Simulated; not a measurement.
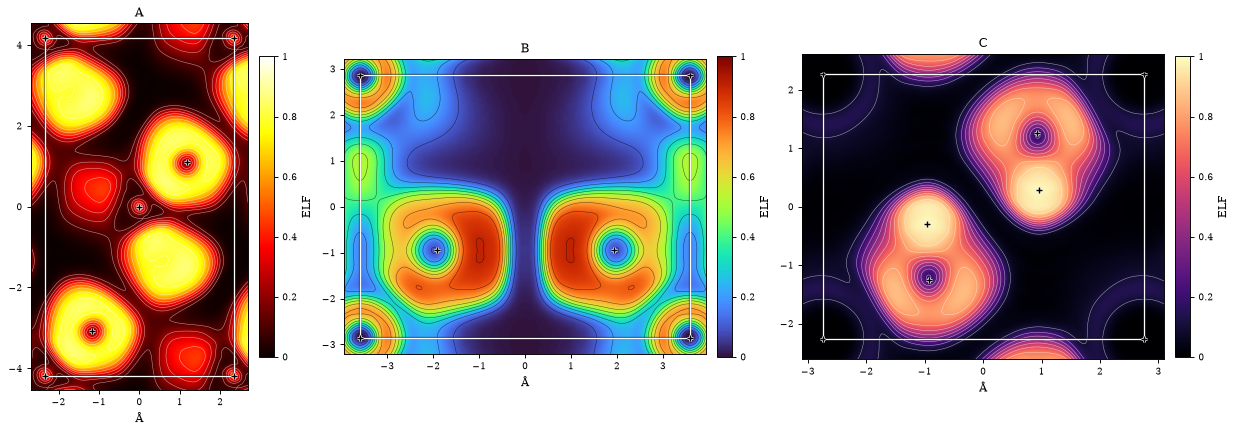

The ELF of 3 systems, each on a plane through atoms (crosses mark nuclei in the plane).

Theory: DFT, HSE06, plane waves, PAW.

System 1: SiO2, the (101̄) plane of the conventional cell. Space group I-42d; started from the measured structure prototype, which need not be the ambient phase; changed on purpose from its base cell (hydrostatic strain -5.3%); computed pressure about 6 GPa in this cell.

```yaml
crystal:
  lattice:
    - [4.68239, 0.00000, 0.00000]
    - [0.00000, 4.68239, 0.00000]
    - [0.00000, 0.00000, 6.92869]
  atoms:
    - { symbol: Si, position: [0.00000, 0.00000, 0.00000] }
    - { symbol: Si, position: [0.50000, 0.50000, 0.50000] }
    - { symbol: Si, position: [0.00000, 0.50000, 0.25000] }
    - { symbol: Si, position: [0.50000, 0.00000, 0.75000] }
    - { symbol: O, position: [0.25000, 0.64622, 0.37500] }
    - { symbol: O, position: [0.75000, 0.14622, 0.87500] }
    - { symbol: O, position: [0.14622, 0.25000, 0.12500] }
    - { symbol: O, position: [0.64622, 0.75000, 0.62500] }
    - { symbol: O, position: [0.75000, 0.35378, 0.37500] }
    - { symbol: O, position: [0.25000, 0.85378, 0.87500] }
    - { symbol: O, position: [0.35378, 0.25000, 0.62500] }
    - { symbol: O, position: [0.85378, 0.75000, 0.12500] }
```

System 2: WSe2, the (110) plane of the conventional cell. Space group P-6m2; a structure from a database of computed crystals, not necessarily the ambient phase; started from the database structure prototype, which need not be the ambient phase.

```
W Se
1.0
     3.29721    0.00000    0.00000
    -1.64861    2.85547    0.00000
     0.00000    0.00000    7.18427
W Se
1 2
Direct
  0.00000 0.00000 0.00000
  0.33333 0.66667 0.23192
  0.33333 0.66667 0.76808
```

System 3: ZnH2O2, the (010) plane of the conventional cell. Space group C2/m; a structure from a database of computed crystals, not necessarily the ambient phase; started from the database structure prototype, which need not be the ambient phase; changed on purpose from its base cell (uniaxial x strain +5.9%); computed pressure about −2 GPa in this cell.

```
CELL_PARAMETERS angstrom
0.00000 -5.49831 0.00000
-3.36270 0.00000 0.00000
0.00000 0.00000 -4.52439
ATOMIC_POSITIONS crystal
Zn 0.50000 0.50000 0.00000
Zn 0.00000 0.00000 0.00000
H 0.82637 0.50000 0.43569
H 0.32637 0.00000 0.43569
H 0.67363 0.00000 0.56431
H 0.17363 0.50000 0.56431
O 0.83161 0.50000 0.22236
O 0.33161 0.00000 0.22236
O 0.66839 0.00000 0.77764
O 0.16839 0.50000 0.77764
```

Which map belongs to which system?

Answer. Panel A is system 1, SiO2: the plane holds Si and O. Si–O (1.61 Å): the ELF peaks at about 0.85 between the atoms (a shared but strongly polarised pair). Panel B is system 2, WSe2: the plane holds W and Se. W–Se (2.53 Å): the ELF is about 0.55 at the midpoint. Panel C is system 3, ZnH2O2: the plane holds Zn, H and O. O–H (0.97 Å): the ELF climbs to about 1 towards the hydrogen, as it does in any bond to H; a covalent bond by its length.

Time and hardware: 3 timed runs behind this (HSE06 single point; inputs of 3 to 6 atoms) took 17 to 65 s of wall time each, on 4 threads of various Arm Neoverse and Intel Xeon processors. Launch command of the longest: `dft run input.yaml --threads 4 --pin off --max-ram 4608MiB --backend cpu --events-out ev --progress --plain --runs-dir out`. The hosts were shared with other jobs. The program was a development build.
